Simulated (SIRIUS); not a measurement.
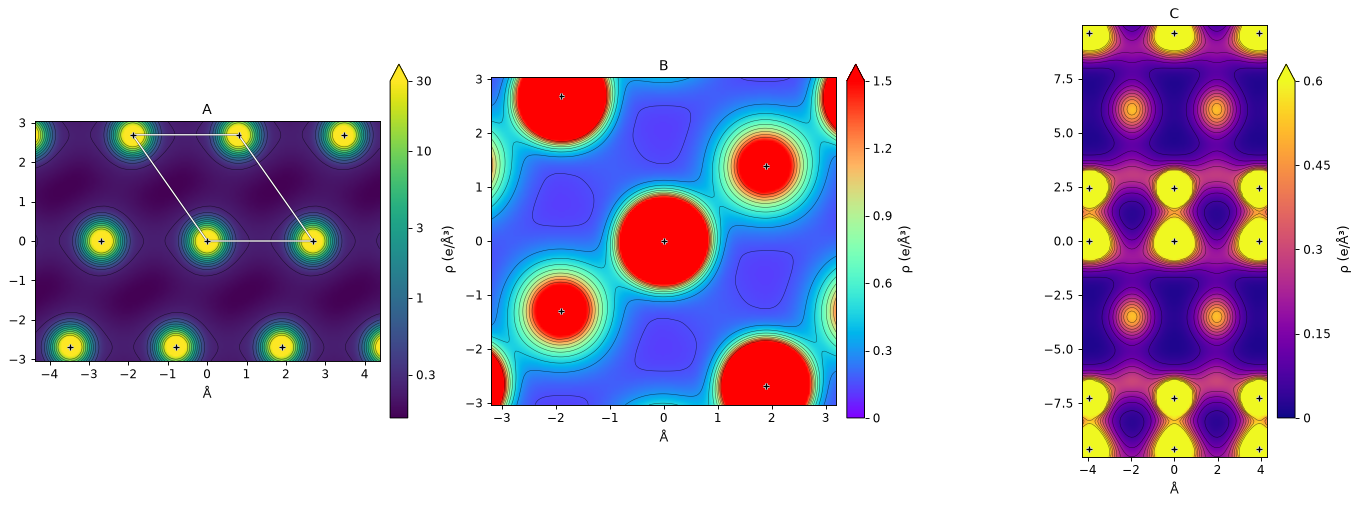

The total electron density of 3 systems, each on a plane through atoms (crosses mark nuclei in the plane).

Method: SIRIUS 7.12.0, Kohn-Sham DFT of a periodic cell, PBEsol, all-electron FP-LAPW.

System 1: Ga₂AsP, the (100) plane of the conventional cell. Space group R3m; a cell that goes back to a database of computed crystals (as listed there, or changed since), not necessarily the ambient phase.

```cif
data_structure
_symmetry_space_group_name_H-M 'P 1'
_symmetry_Int_Tables_number 1
_cell_length_a 3.9302
_cell_length_b 3.9302
_cell_length_c 19.2518
_cell_angle_alpha 90.000
_cell_angle_beta 90.000
_cell_angle_gamma 120.000
_cell_volume 257.53
loop_
_atom_site_label
_atom_site_type_symbol
_atom_site_fract_x
_atom_site_fract_y
_atom_site_fract_z
_atom_site_occupancy
As1 As 0.66667 0.33333 0.20840 1
As2 As 0.33333 0.66667 0.54173 1
As3 As 0.00000 0.00000 0.87507 1
Ga1 Ga 0.33333 0.66667 0.16418 1
Ga2 Ga 0.00000 0.00000 0.49751 1
Ga3 Ga 0.66667 0.33333 0.83084 1
Ga4 Ga 0.00000 0.00000 0.00244 1
Ga5 Ga 0.66667 0.33333 0.33578 1
Ga6 Ga 0.33333 0.66667 0.66911 1
P1 P 0.33333 0.66667 0.04165 1
P2 P 0.00000 0.00000 0.37498 1
P3 P 0.66667 0.33333 0.70831 1
```

System 2: HfC, the (010) plane of the standardised cell. Space group P1; not relaxed (largest force 0.4 eV/Å).

```xyz
4
Lattice="-2.3250 4.6500 -2.3250 -2.3250 0.0000 2.3250 2.3250 0.0000 2.3250" Properties=species:S:1:pos:R:3 pbc="T T T"
Hf   -0.0076    2.2725   -0.0076
Hf   -2.3326    4.5975   -0.0076
C    -2.2953    2.2881    0.0208
C    -4.6203    4.6131    0.0208
```

System 3: Al, the (011̄) plane of the conventional cell. Space group P-1; a cell that goes back to a database of computed crystals (as listed there, or changed since), not necessarily the ambient phase.

Question: Which map belongs to which system?

Answer: Panel A is system 3, Al: the plane holds Al. Al–Al (2.69 Å): ρ at the midpoint is about 0.24 e/Å³. Panel B is system 2, HfC: the plane holds Hf and C. Hf–C (2.31 Å): ρ at the midpoint is about 0.5 e/Å³. Panel C is system 1, Ga₂AsP: the plane holds As, Ga and P. Ga–P (2.36 Å): ρ is about 0.54 e/Å³ halfway.

Wall times: PBEsol single point (2 runs), 41 s to 11 min each; PBEsol band structure (4 atoms), 7.8 min. They ran on one thread of Arm Neoverse V1 or Arm Neoverse V2. The times give a sense of scale, and aren't a controlled comparison. The hosts were shared, so the times are rough.
